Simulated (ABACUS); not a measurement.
# A series of single points on CaHg

System: CaHg (Pm-3m, 2 atoms in the cell).
Method: Kohn-Sham DFT of a periodic cell, PBE, PseudoDojo NC SR 0.4.1 PBE standard, no spin polarisation (ABACUS 3.10.1).

The 7 runs differ only in the geometry, by an even scaling of the cell at fixed fractional positions. The structure derives from a Materials Project entry.

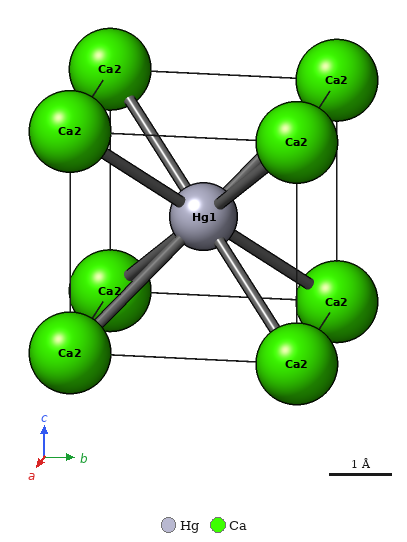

Figure 1. The structure of run 4 (ball-and-stick view of the cell of the calculation, seen slightly off an axis; atoms are numbered from 1 in the order of the input).

### Input file of run 4
```
INPUT_PARAMETERS
suffix              CaHg
calculation         scf
basis_type          pw
pseudo_dir          ./
symmetry            1
dft_functional      pbe
ecutwfc             68
pseudo_rcut         10
nspin               1
nbands              19
ks_solver           dav
smearing_method     fd
smearing_sigma      0.00367493
scf_thr             1e-08
scf_nmax            100
mixing_type         broyden
mixing_beta         0.7
cal_force           1
cal_stress          1
kpar                4
```

### File STRU of run 4
```
ATOMIC_SPECIES
Hg 200.5920 Hg.upf
Ca 40.0780 Ca.upf

LATTICE_CONSTANT
1.8897261246

LATTICE_VECTORS
3.7546546800 0.0000000000 0.0000000000
0.0000000000 3.7546546800 0.0000000000
0.0000000000 0.0000000000 3.7546546800

ATOMIC_POSITIONS
Direct

Hg
0.0
1
0.5000000000 0.5000000000 0.5000000000 1 1 1

Ca
0.0
1
0.0000000000 0.0000000000 0.0000000000 1 1 1
```

### File KPT of run 4
```
K_POINTS
0
Gamma
7 7 7 0 0 0
```

Command:
```bash
OMP_NUM_THREADS=1 mpirun -np 4 abacus > log
```

Lattice vectors (Å) and fractional positions of run 4:
```
   3.754655    0.000000    0.000000
   0.000000    3.754655    0.000000
   0.000000    0.000000    3.754655
Hg  0.500000  0.500000  0.500000
Ca  0.000000  0.000000  0.000000
```

Run 6 differs from it as follows:
```diff
-3.7546546800 0.0000000000 0.0000000000
-0.0000000000 3.7546546800 0.0000000000
-0.0000000000 0.0000000000 3.7546546800
+3.8040636971 0.0000000000 0.0000000000
+0.0000000000 3.8040636971 0.0000000000
+0.0000000000 0.0000000000 3.8040636971
```

### Results, with one run withheld

| run | volume per atom (Å³) | free energy per atom, from the lowest run given (meV) | pressure (GPa) |
| --- | --- | --- | --- |
| 1 | 24.878 | 31.13 | 4.44 |
| 2 | 25.407 | 18.34 | 3.29 |
| 3 | 25.936 | 9.14 | 2.26 |
| 4 | 26.465 | 3.14 | 1.35 |
| 5 | 26.995 | 0.00 | 0.53 |
| 6 | 27.524 | ? | ? |
| 7 | 28.053 | 1.14 | −0.86 |

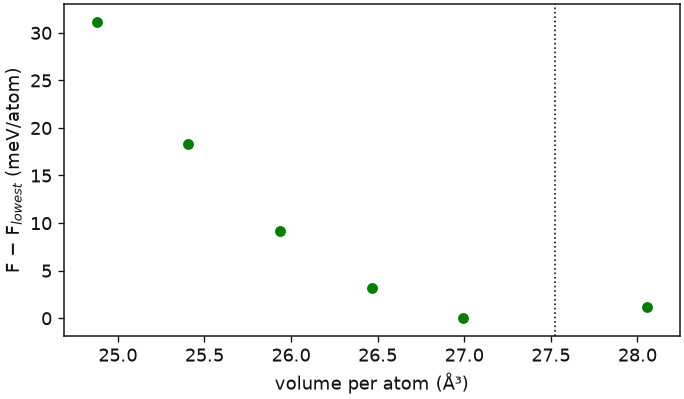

Figure 2. Free energy per atom of the runs given; the dotted line marks run 6.

Estimate the energy of run 6 from the others.

A cubic polynomial in V^(−2/3) (the Birch–Murnaghan form), fitted to the 6 runs given, misses them by under 0.01 meV per atom. With x = V^(−2/3) − 0.11320 Å⁻², it reads F = 5.149 + 3728.1 x + 6.0522e+05 x² + 2.0931e+06 x³ (meV per atom). At run 6 it gives −0.57 meV per atom, and the run itself gives −0.57. The slope of the fit gives a pressure −dF/dV of −0.19 GPa there, and the run prints −0.20 GPa. The fit has its minimum at 27.384 Å³ per atom, where V d²F/dV² gives 36.9 GPa: the bulk modulus at this level, since symmetry fixes the shape and the positions.

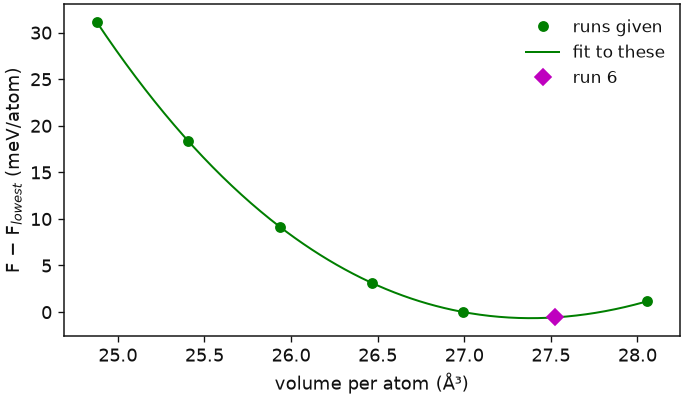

Figure 3. The fit and the withheld run.

### Some lines of the output (run 6)
```
[...]
                          Volume (Bohr^3) = 371.484
                             Volume (A^3) = 55.0482
 E_Fermi        0.7739443621         10.5300532592
 E_Fermi        0.7657859001         10.4190516891
 E_Fermi        0.7687291247         10.4590963151
 E_Fermi        0.7684839763         10.4557608991
 E_Fermi        0.7685618744         10.4568207569
 E_Fermi        0.7686037125         10.4573899941
 E_KS(sigma->0) -410.7477735594      -5588.5101612214
 E_Fermi        0.7686006820         10.4573487613
 final etot is -5588.5135646 eV
 EFERMI = 10.457348761 eV
 TOTAL-PRESSURE: -2.027459 KBAR
 !FINAL_ETOT_IS -5588.5135645852496964 eV
```

Notes: Spin–orbit coupling is left out, which matters for Hg.

Timing: 7 timed runs behind this (PBE equation of state; inputs of 2 atoms) needed 4 to 4.2 s of wall time each (median 4.1 s), on 4 MPI ranks of Intel Xeon 6975P-C (Granite Rapids). The hosts were shared with other jobs.
